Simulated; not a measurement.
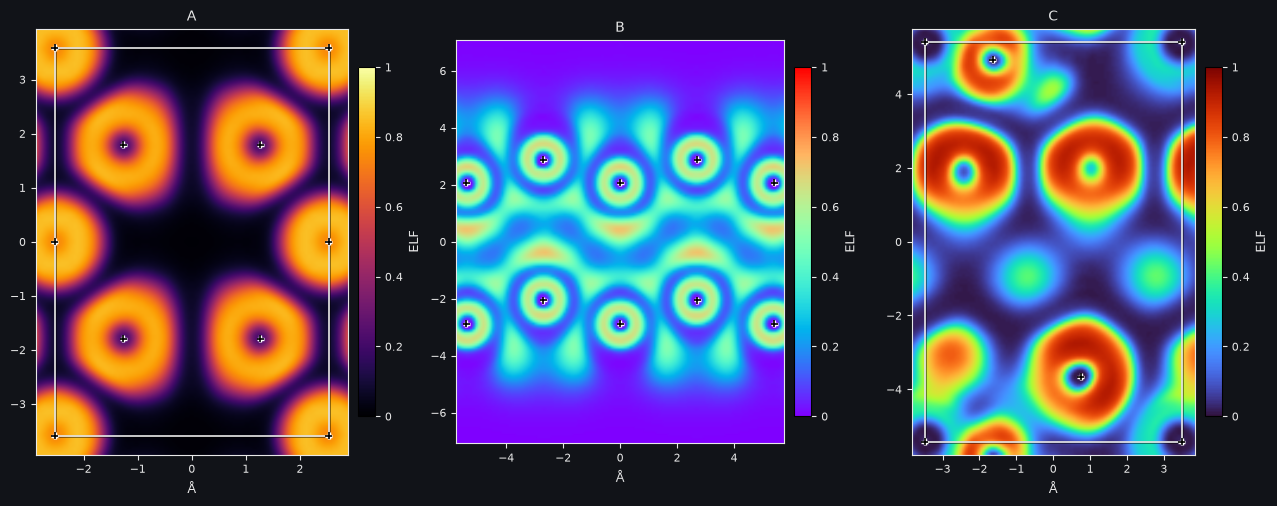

The ELF of 3 systems, each on a plane through atoms (crosses mark nuclei in the plane).

Level of theory: DFT PBE+D3(BJ), scalar-relativistic, plane waves, PAW.

System 1: HfO2, the (101) plane of the conventional cell. Space group Fm-3m.

```
Hf O
1.0
     5.07288    0.00000    0.00000
     0.00000    5.07288    0.00000
     0.00000    0.00000    5.07288
Hf O
4 8
Direct
  0.00000 0.00000 0.00000
  0.50000 0.50000 0.00000
  0.50000 0.00000 0.50000
  0.00000 0.50000 0.50000
  0.25000 0.25000 0.25000
  0.75000 0.75000 0.25000
  0.75000 0.25000 0.75000
  0.25000 0.75000 0.75000
  0.75000 0.25000 0.25000
  0.25000 0.75000 0.25000
  0.25000 0.25000 0.75000
  0.75000 0.75000 0.75000
```

System 2: Ge8S16N (cell charge −2, with a compensating background) (cell with a defect), the (100) plane of the calculation cell. Spin-polarised.

```
CELL_PARAMETERS angstrom
0.00000 -6.97159 0.00000
-6.97159 0.00000 0.00000
0.00000 0.00000 -10.84329
ATOMIC_POSITIONS crystal
Ge 0.97236 0.99236 0.50096
Ge 0.47433 0.98527 0.50112
Ge 0.98852 0.48832 0.50524
Ge 0.48559 0.48423 0.50607
Ge 0.33677 0.22432 0.02959
Ge 0.84170 0.31226 0.03000
Ge 0.18280 0.84103 0.95466
Ge 0.66890 0.80933 0.01074
S 0.34673 0.94179 0.13734
S 0.84878 0.03384 0.13897
S 0.16874 0.44827 0.11713
S 0.70235 0.54478 0.14672
S 0.23796 0.49013 0.63959
S 0.73661 0.48892 0.63683
S 0.22288 0.98993 0.63180
S 0.72187 0.98781 0.63382
S 0.97922 0.24221 0.36919
S 0.47946 0.23621 0.37019
S 0.97961 0.73990 0.37274
S 0.47995 0.73167 0.37268
S 0.58050 0.24596 0.90254
S 0.00743 0.23758 0.85047
S 0.43906 0.71789 0.85664
S 0.91765 0.72003 0.86847
N 0.17943 0.10584 0.91000
```

System 3: Ti (slab), the (110) plane of the calculation cell, a cut from vacuum to vacuum. Relaxed with some atoms held in place (force components of up to 0.4 eV/Å remain on those); computed without spin polarisation.

```yaml
crystal:
  lattice:
    - [5.77293, 0.00000, 0.00000]
    - [0.00000, 9.14816, 0.00000]
    - [0.00000, 0.00000, 21.83275]
  atoms:
    - { symbol: Ti, position: [0.50000, 0.37500, 0.36642] }
    - { symbol: Ti, position: [0.50000, 0.87500, 0.36642] }
    - { symbol: Ti, position: [0.00000, 0.37500, 0.36642] }
    - { symbol: Ti, position: [0.00000, 0.87500, 0.36642] }
    - { symbol: Ti, position: [0.75000, 0.12500, 0.40459] }
    - { symbol: Ti, position: [0.75000, 0.62500, 0.40459] }
    - { symbol: Ti, position: [0.25000, 0.12500, 0.40459] }
    - { symbol: Ti, position: [0.25000, 0.62500, 0.40459] }
    - { symbol: Ti, position: [0.75000, 0.37500, 0.48092] }
    - { symbol: Ti, position: [0.75000, 0.87500, 0.48092] }
    - { symbol: Ti, position: [0.25000, 0.37500, 0.48092] }
    - { symbol: Ti, position: [0.25000, 0.87500, 0.48092] }
    - { symbol: Ti, position: [0.00000, 0.12500, 0.51999] }
    - { symbol: Ti, position: [0.00000, 0.62500, 0.51999] }
    - { symbol: Ti, position: [0.50000, 0.12500, 0.51999] }
    - { symbol: Ti, position: [0.50000, 0.62500, 0.51999] }
    - { symbol: Ti, position: [0.00000, 0.37500, 0.59321] }
    - { symbol: Ti, position: [0.00000, 0.87500, 0.59321] }
    - { symbol: Ti, position: [0.50000, 0.37500, 0.59321] }
    - { symbol: Ti, position: [0.50000, 0.87500, 0.59321] }
    - { symbol: Ti, position: [0.25000, 0.12500, 0.63047] }
    - { symbol: Ti, position: [0.25000, 0.62500, 0.63047] }
    - { symbol: Ti, position: [0.75000, 0.12500, 0.63047] }
    - { symbol: Ti, position: [0.75000, 0.62500, 0.63047] }
```

### Match each panel to its system.

Panel A is system 1, HfO2: the plane holds Hf and O. Hf–O (2.20 Å): the ELF peaks at about 0.85 in the valence shell of O, 0.6 Å from its nucleus, and drops to about 0.15 between the two atoms: no localised pair shows between them. Panel B is system 3, Ti: the plane holds Ti. Ti–Ti (2.83 Å): the ELF is about 0.25 at the midpoint (no localised pair shows between them). Panel C is system 2, Ge8S16N: the plane holds Ge, S and N. Ge–N (1.91 Å): the ELF peaks at about 0.85 in the valence shell of N, 0.6 Å from its nucleus, and is about 0.60 at the midpoint.

Wall-clock times: PBE+D3(BJ) cell relaxation (3 atoms), 2.6 s on 4 threads of Intel Xeon Platinum 8488C (Sapphire Rapids); PBE+D3(BJ) relaxation (2 runs, 24 to 25 atoms), 88 s to 8 min each on 4 threads of Intel Xeon 6975P-C (Granite Rapids). Launch command: `dft run input.yaml --threads 4 --pin off --max-ram 10240MiB --backend cpu --events-out ev --progress --plain --runs-dir out`. The times give a sense of scale, and aren't a controlled comparison. The hosts were shared, so the times are rough. The program was a development build.
